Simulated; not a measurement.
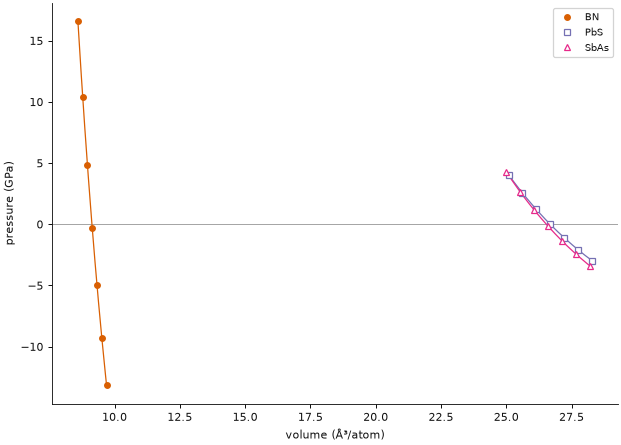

Pressure against volume, with one curve for each compound, for BN, PbS and SbAs (all in space group R3m (No. 160)).

Settings that differ: BN: k mesh 12×12×12; PbS: k mesh 8×8×8; SbAs: k mesh 8×8×8.

The fitted equilibrium volumes, smallest first, are BN 9.133, SbAs 26.529, PbS 26.677 Å³/atom. The fitted bulk moduli, smallest first, are PbS 57.7, SbAs 63.5, BN 245.8 GPa. For BN, the pressure falls from 16.57 GPa at volume 8.5960 Å³/atom to −13.17 GPa at 9.6933 Å³/atom, and changes sign near 9.13 Å³/atom. For PbS, the pressure falls from 4.05 GPa at volume 25.08 Å³/atom to −2.98 GPa at 28.29 Å³/atom, and changes sign near 26.68 Å³/atom. For SbAs, the pressure falls from 4.27 GPa at volume 25.00 Å³/atom to −3.40 GPa at 28.19 Å³/atom, and changes sign near 26.53 Å³/atom.

Computed with an electronic-structure code: plane-wave DFT, no spin polarisation; energies at scaled volumes of the given cell, shape and fractions fixed, counted from the fit's minimum, third-order Birch-Murnaghan fit. Level: r2SCAN.

- occupations: Fermi–Dirac
- smearing width: 0.05 eV
- potentials: built-in PAW
- wave cutoff: 500 eV
- density cutoff: 2000 eV

Caveats: spin-orbit coupling left out, heavy elements (PbS); shape and atomic fractions are frozen while scaling, which makes layered, chain and framework solids too stiff.

Run times: 3 timed runs behind this (r2SCAN equation of state; inputs of 2 atoms) took 34 to 77 s of wall time each, on 2 threads of various AMD EPYC, Arm Neoverse and Intel Xeon processors. The hosts were shared, and the program was a development build.
